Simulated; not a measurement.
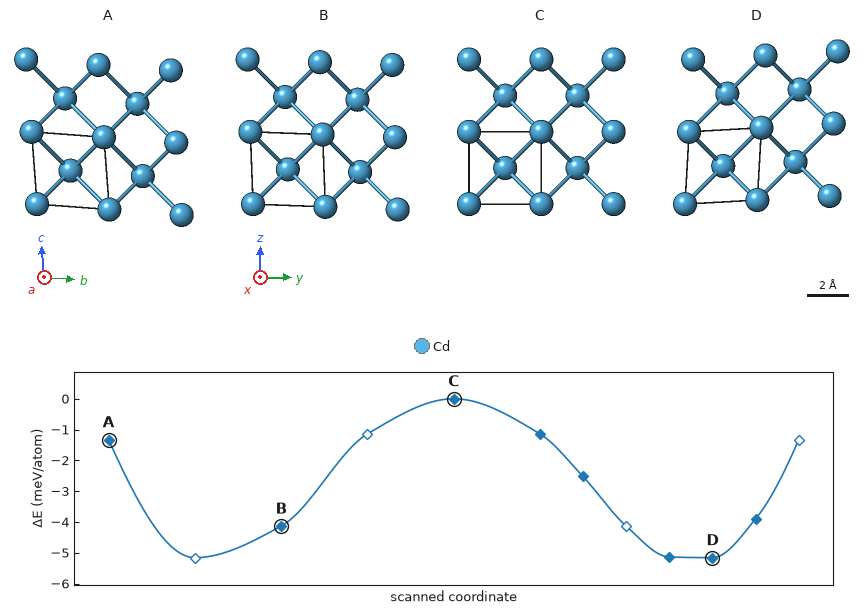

Frames of a one-coordinate scan of solid Cd (Im-3m). x, y and z are the Cartesian axes of the input. Hollow markers are points alike by symmetry, not computed again. A ball-and-stick model of the conventional cell (2 times the calculation's cell), repeated 2 × 2 × 2 with one cell outlined, seen along the a axis. Lengths and directions refer to the drawn axes.

These are results of DFT PBEsol, scalar-relativistic, plane waves, PAW, not measurements. (plane-wave cutoff 420 eV; k-point mesh 18 × 18 × 18; occupations gaussian; smearing width 0.15 eV; no spin polarisation). Energies (free energies at the smearing named) are counted from the cell as listed in its source, which wasn't relaxed.

Q: Which coordinate changes from frame to frame?

A: The cell is strained in shear in the yz plane, with the atoms kept at their fractional coordinates. In the frames the strain is −0.15 (A), −0.075 (B), 0.00 (C), 0.1125 (D). The lowest computed point lies at the strain −0.1125 (by symmetry) and 0.1125 (−5.16 meV/atom). A local maximum lies at 0.00 (0.00 meV/atom). The unrelaxed reference is under a pressure of −2.7 GPa. The distortion takes the space group from Im-3m to Fmmm. At the strain −0.15 the cell of the drawing goes b 3.569 → 3.579 Å, c 3.569 → 3.579 Å, α 90.0° → 98.6°.

Cost: 8 of the runs behind this (PBEsol single point) needed 2.7 to 12 s of wall time each (median 11 s), on one thread (processor not recorded). Launch command: `dft run input.yaml --threads 1 --pin off --max-ram 1228MiB --backend cpu --events-out ev --progress --plain --runs-dir out`. The program was a development build.
